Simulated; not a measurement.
# Two runs on AlAs

System: AlAs (F-43m, 2 atoms in the cell).
Method of the first run: DFT, r2SCAN, plane waves, PAW, no spin polarisation.

The structure derives from an entry of the Crystallography Open Database. Text and figures count atoms from 1; the logs count them from 0 in places.

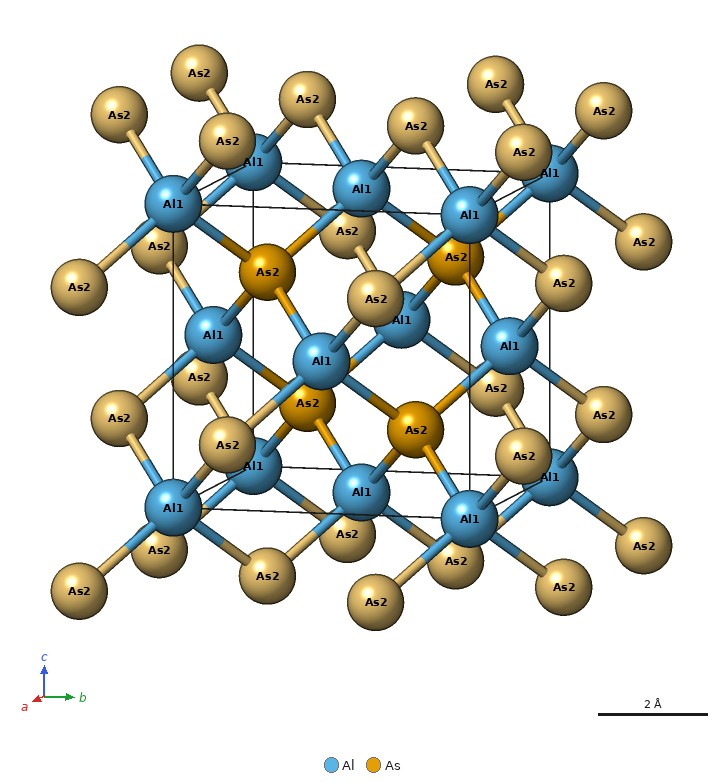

**Figure 1.** The input geometry (ball-and-stick view of the cell 4 times as large as that of the calculation, set on its symmetry axes, seen slightly off an axis; neighbours outside the cell are drawn fainter; atoms are numbered from 1 in the order of the input). Near neighbours in the crystal (not all of them lie inside the picture): Al has 4 As at 2.45 Å; As has 4 Al at 2.45 Å.

### Input, the first run
```yaml
crystal:
  lattice:
    - [0.0, 2.8304, 2.8304]
    - [2.8304, 0.0, 2.8304]
    - [2.8304, 2.8304, 0.0]
  atoms:
    - { symbol: Al, position: [0.0, 0.0, 0.0] }
    - { symbol: As, position: [0.75, 0.75, 0.75] }
kpoints:
  mp_grid: { grid: [8, 8, 8] }
scf:
  occupations: { method: fermi_dirac, width: 0.05 }
  mixing: { preconditioner: local_kerker }
hamiltonian:
  xc: r2scan
  pseudopotentials: { kind: paw }
relax:
  f_tol: 0.002
  max_steps: 80
  cell: {}
output:
  forces: true
  stress: true
```

Command:
```bash
dft run input.yaml --threads 2 --pin off --max-ram 5120MiB --backend cpu --events-out ev --progress --plain --runs-dir out
```

Hardware: 2 threads of Arm Neoverse V1, 24 GiB of memory available, shared host.

### Output, shortened to warnings, some set-up lines, iterations and results (the first run)
```
Basis set: ecut = 500 eV, 1139 PW (Γ), exchange–correlation on 120×120×120 points (64 copies of the dense FFT grid, shifted against one another)
Symmetry: 24 space group operations
k-points: 29 of 512 (time reversal used)
Initial density: superposition of atomic densities (neutral atoms: chi_scale 0, normalization atom), corrected by the library's trained network
[...]
SCF iter   1: F=—  HF=-5406.221230 eV  |F-HF|=—  |Δ(HF+E_count)|=         —  Δρ=3.14e-3  dr2=8.76e-3  dr2_τ=9.10e-3  ethr=1.77e-3  ⟨swp⟩=5.7  Hψ=2321  notcnv=0
SCF iter   2: F=—  HF=-5406.243215 eV  |F-HF|=—  |Δ(HF+E_count)|=   2.20e-2  Δρ=2.08e-3  dr2=3.13e-3  dr2_τ=1.79e-5  ethr=4.87e-5  ⟨swp⟩=2.0  Hψ=986  notcnv=0
SCF iter   3: F=—  HF=-5406.242658 eV  |F-HF|=—  |Δ(HF+E_count)|=   5.57e-4  Δρ=9.63e-4  dr2=6.08e-4  dr2_τ=5.75e-6  ethr=1.74e-5  ⟨swp⟩=2.1  Hψ=488  notcnv=0
SCF iter   4: F=—  HF=-5406.242564 eV  |F-HF|=—  |Δ(HF+E_count)|=   9.39e-5  Δρ=1.89e-4  dr2=8.35e-6  dr2_τ=2.75e-7  ethr=3.38e-6  ⟨swp⟩=2.0  Hψ=487  notcnv=0
SCF iter   5: F=—  HF=-5406.242566 eV  |F-HF|=—  |Δ(HF+E_count)|=   2.01e-6  Δρ=4.71e-5  dr2=8.70e-7  dr2_τ=5.97e-9  ethr=4.64e-8  ⟨swp⟩=2.0  Hψ=458  notcnv=0
[... 17 lines ...]
SCF iter   2: F=—  HF=-5406.243461 eV  |F-HF|=—  |Δ(HF+E_count)|=   1.56e-6  Δρ=9.34e-6  dr2=1.63e-9  dr2_τ=7.89e-9  ethr=3.19e-11  ⟨swp⟩=2.4  Hψ=663  notcnv=0
SCF iter   3: F=—  HF=-5406.243461 eV  |F-HF|=—  |Δ(HF+E_count)|=   3.77e-7  Δρ=9.87e-7  dr2=7.75e-11  dr2_τ=7.97e-11  ethr=9.05e-12  ⟨swp⟩=2.0  Hψ=493  notcnv=0
SCF iter   4: F=-5406.243461 eV  HF=-5406.243461 eV  |F-HF|=2.69e-10  |Δ(HF+E_count)|=   3.68e-9  Δρ=2.71e-7  dr2=5.36e-12  dr2_τ=6.13e-12  ethr=1.00e-12  ⟨swp⟩=5.8  Hψ=1430  …
SCF 4 converged in 4 iterations: F = -5406.243461 eV  dr2 = 5.36e-12
relax step   4: F+E_penalty+E_count = -5406.24346150 eV  Δ(F+E_penalty+E_count) = -2.384e-5 eV  max|allowed force component| = 1.937e-17 eV/Å  Δτ_max = 0.0000 Å  P = +0.001 …
basis re-selected at this cell: Δ(F+E_penalty+E_count) = -2.384e-5 eV, ΔP = +0.000 GPa vs the last step (what re-selecting the basis moved, of the pressure what is left beyond the Pulay correction that the steps carried, after the strain that the cell walked since its last selection, with what the …
SCF converged after 4 iterations
Free energy (F): -5406.243461 eV
Harris-Foulkes:  -5406.243461 eV  (|F-HF|=2.69e-10)
Internal energy: -5406.243461 eV  (E = F + TS)
E sigma→0 (E₀):  -5406.243461 eV
Fermi energy:    6.972554 eV
--- Per-component energies (eV) ---
  E_band       = -278.703154
  E_kinetic    = 126.841464
  E_local      = -2122.751765  (includes V_loc(G=0)·N_el)
  E_nonlocal   = -660.212444
  E_hartree    = 1135.826486
  E_xc         = -111.230929
  E_vxc        = -115.690254  (∫ρ·V_xc dr)
  E_paw        = -2321.247004  (= ΣΔE_a)
  E_vpaw       = 215.910278  (= ΣTr[D̂ρ^β])
  E_aug_tail   = -0.000007  (compensation charges beyond the density's cutoff)
  E_vtau       = 5.546725  (kinetic-family band-sum trace: ∫τ·v_τ [+ j·A + Jᵃ·Aᵃ] dr)
  E_ewald      = -1451.951747
  E_core_change = -1.517516  (= ΣΔE_core)
  E_smearing   = -0.000000  (= −TS)
  E_closure    = 0.000000  (closes the sum)
  Σ components = -5406.243461   (vs F -5406.243461, Δ=0.00e0)
--- Forces (eV/Å), atoms counted from 1 ---
  atom   1  Al    -0.00000000    -0.00000000     0.00000000
  atom   2  As     0.00000000     0.00000000    -0.00000000
  max |Σ_I F_I| component: 3.53e-17 eV/Å
--- Stress (GPa, compression-positive) ---
        0.000979      -0.000000      -0.000000
       -0.000000       0.000979       0.000000
       -0.000000       0.000000       0.000979
  P = ⅓ Tr σ = 0.0010 GPa (0.010 kbar)
--- Relaxed structure (3 steps of the walk, 3 accepted, 1 SCFs on fresh bases) ---
  F+E_penalty+E_count = -5406.24346150 eV   max|allowed force component| = 1.937e-17 eV/Å   (the final SCF, on the basis selected at the relaxed cell)
  cell:  # Å, volume = 45.7617 Å³
    - [-9.171669659212062e-34, 2.838946673148233, 2.838946673148233]
    - [2.838946673148233, 3.617714143355869e-33, 2.838946673148233]
    - [2.838946673148233, 2.838946673148233, 4.534881109277075e-33]
  atoms:
    - { symbol: Al, position: [7.3714814387348256e-34, -6.067296261112511e-34, -7.484888845484592e-34] }
[...]
```

The input of the second run differs as follows (lines with − go, lines with + come):
```diff
-  mp_grid: { grid: [8, 8, 8] }
+  mp_grid: { grid: [10, 10, 10] }
-  occupations: { method: fermi_dirac, width: 0.05 }
-  mixing: { preconditioner: local_kerker }
+  occupations: { method: fermi_dirac, width: 0.1 }
+  write_density: true
+  write_potential: true
+  elf: true
+  volumetric_format: npy
```

How does the second run compare with the first run?

The free energy of the second run is 0.49 meV per atom lower, the joint effect of these numerical settings. The SCF takes 18 iterations over all geometry steps against 19. The irreducible k-points go from 29 to 47. On the same kind of shared host the second run took about 1.7 times as long.

### Output, shortened to warnings, some set-up lines, iterations and results (the second run)
```
Basis set: ecut = 500 eV, 1139 PW (Γ), exchange–correlation on 120×120×120 points (64 copies of the dense FFT grid, shifted against one another)
Symmetry: 24 space group operations
k-points: 47 of 1000 (time reversal used)
Initial density: superposition of atomic densities (neutral atoms: chi_scale 0, normalization atom), corrected by the library's trained network
[...]
SCF iter   1: F=—  HF=-5406.222258 eV  |F-HF|=—  |Δ(HF+E_count)|=         —  Δρ=3.12e-3  dr2=8.64e-3  dr2_τ=9.09e-3  ethr=1.77e-3  ⟨swp⟩=5.2  Hψ=3649  notcnv=0
SCF iter   2: F=—  HF=-5406.243515 eV  |F-HF|=—  |Δ(HF+E_count)|=   2.13e-2  Δρ=1.51e-3  dr2=9.64e-4  dr2_τ=2.78e-5  ethr=4.80e-5  ⟨swp⟩=2.0  Hψ=1598  notcnv=0
SCF iter   3: F=—  HF=-5406.243499 eV  |F-HF|=—  |Δ(HF+E_count)|=   1.58e-5  Δρ=7.23e-4  dr2=1.77e-4  dr2_τ=2.97e-6  ethr=5.35e-6  ⟨swp⟩=2.1  Hψ=1045  notcnv=0
SCF iter   4: F=—  HF=-5406.243544 eV  |F-HF|=—  |Δ(HF+E_count)|=   4.51e-5  Δρ=1.12e-4  dr2=3.20e-6  dr2_τ=5.40e-8  ethr=9.82e-7  ⟨swp⟩=2.0  Hψ=777  notcnv=0
SCF iter   5: F=—  HF=-5406.243546 eV  |F-HF|=—  |Δ(HF+E_count)|=   1.38e-6  Δρ=1.66e-5  dr2=1.05e-7  dr2_τ=7.28e-10  ethr=1.78e-8  ⟨swp⟩=2.8  Hψ=1020  notcnv=0
[... 16 lines ...]
SCF iter   2: F=—  HF=-5406.244443 eV  |F-HF|=—  |Δ(HF+E_count)|=   1.77e-6  Δρ=9.25e-6  dr2=1.03e-9  dr2_τ=7.78e-9  ethr=2.46e-11  ⟨swp⟩=2.5  Hψ=1078  notcnv=0
SCF iter   3: F=—  HF=-5406.244443 eV  |F-HF|=—  |Δ(HF+E_count)|=   3.57e-7  Δρ=2.09e-6  dr2=8.74e-11  dr2_τ=3.95e-10  ethr=5.74e-12  ⟨swp⟩=2.0  Hψ=800  notcnv=0
SCF iter   4: F=-5406.244443 eV  HF=-5406.244443 eV  |F-HF|=5.38e-10  |Δ(HF+E_count)|=   1.89e-8  Δρ=3.49e-7  dr2=3.47e-12  dr2_τ=1.07e-11  ethr=1.00e-12  ⟨swp⟩=6.4  Hψ=2650  …
SCF 4 converged in 4 iterations: F = -5406.244443 eV  dr2 = 3.47e-12
relax step   4: F+E_penalty+E_count = -5406.24444310 eV  Δ(F+E_penalty+E_count) = -2.654e-5 eV  max|allowed force component| = 1.021e-17 eV/Å  Δτ_max = 0.0000 Å  P = +0.001 …
basis re-selected at this cell: Δ(F+E_penalty+E_count) = -2.654e-5 eV, ΔP = -0.000 GPa vs the last step (what re-selecting the basis moved, of the pressure what is left beyond the Pulay correction that the steps carried, after the strain that the cell walked since its last selection, with what the …
SCF converged after 4 iterations
Free energy (F): -5406.244443 eV
Harris-Foulkes:  -5406.244443 eV  (|F-HF|=5.38e-10)
Internal energy: -5406.244439 eV  (E = F + TS)
E sigma→0 (E₀):  -5406.244441 eV
Entropy (-TS):   -0.000004 eV (-0.002 meV/atom)
Fermi energy:    7.024360 eV
--- Per-component energies (eV) ---
  E_band       = -278.723541
  E_kinetic    = 126.835141
  E_local      = -2122.729216  (includes V_loc(G=0)·N_el)
  E_nonlocal   = -660.211625
  E_hartree    = 1135.805133
  E_xc         = -111.229736
  E_vxc        = -115.689091  (∫ρ·V_xc dr)
  E_paw        = -2321.245041  (= ΣΔE_a)
  E_vpaw       = 215.913853  (= ΣTr[D̂ρ^β])
  E_aug_tail   = -0.000007  (compensation charges beyond the density's cutoff)
  E_vtau       = 5.547072  (kinetic-family band-sum trace: ∫τ·v_τ [+ j·A + Jᵃ·Aᵃ] dr)
  E_ewald      = -1451.951573
  E_core_change = -1.517516  (= ΣΔE_core)
  E_smearing   = -0.000004  (= −TS)
  E_closure    = 0.000000  (closes the sum)
  Σ components = -5406.244443   (vs F -5406.244443, Δ=0.00e0)
--- Forces (eV/Å), atoms counted from 1 ---
  atom   1  Al     0.00000000     0.00000000     0.00000000
  atom   2  As     0.00000000    -0.00000000    -0.00000000
  max |Σ_I F_I| component: 2.02e-17 eV/Å
--- Stress (GPa, compression-positive) ---
        0.001025       0.000000      -0.000000
        0.000000       0.001025       0.000000
       -0.000000       0.000000       0.001025
  P = ⅓ Tr σ = 0.0010 GPa (0.010 kbar)
--- Relaxed structure (3 steps of the walk, 3 accepted, 1 SCFs on fresh bases) ---
  F+E_penalty+E_count = -5406.24444310 eV   max|allowed force component| = 1.021e-17 eV/Å   (the final SCF, on the basis selected at the relaxed cell)
  cell:  # Å, volume = 45.7617 Å³
    - [-5.350140634540371e-34, 2.838947012960832, 2.838947012960832]
    - [2.838947012960832, 2.9043620587504864e-33, 2.838947012960832]
    - [2.838947012960832, 2.838947012960832, 2.3693479952964496e-33]
  atoms:
    - { symbol: Al, position: [4.6426157138185675e-34, -4.2740416418818265e-34, -4.529208307068801e-34] }
[...]
```

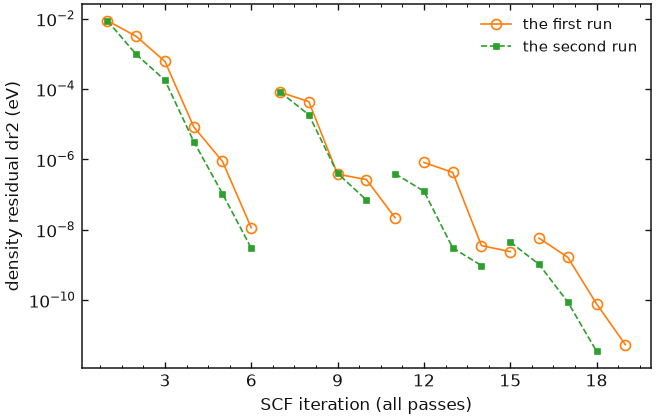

**Figure 2.** Convergence of the two runs: density residual dr2 against the SCF iteration. A break in a curve parts two SCF passes. The first run takes 19 iterations in all, and the second run takes 18.

### The two runs side by side

```tsv
quantity	the first run	the second run
outcome	converged	converged
free energy per atom (eV)	−2703.1217	−2703.1222
pressure (GPa)	0.00	0.00
largest force (eV/Å)	0.000	0.000
SCF iterations	19	18
irreducible k-points	29	47
wall time (shared host)	7 s	12 s
```
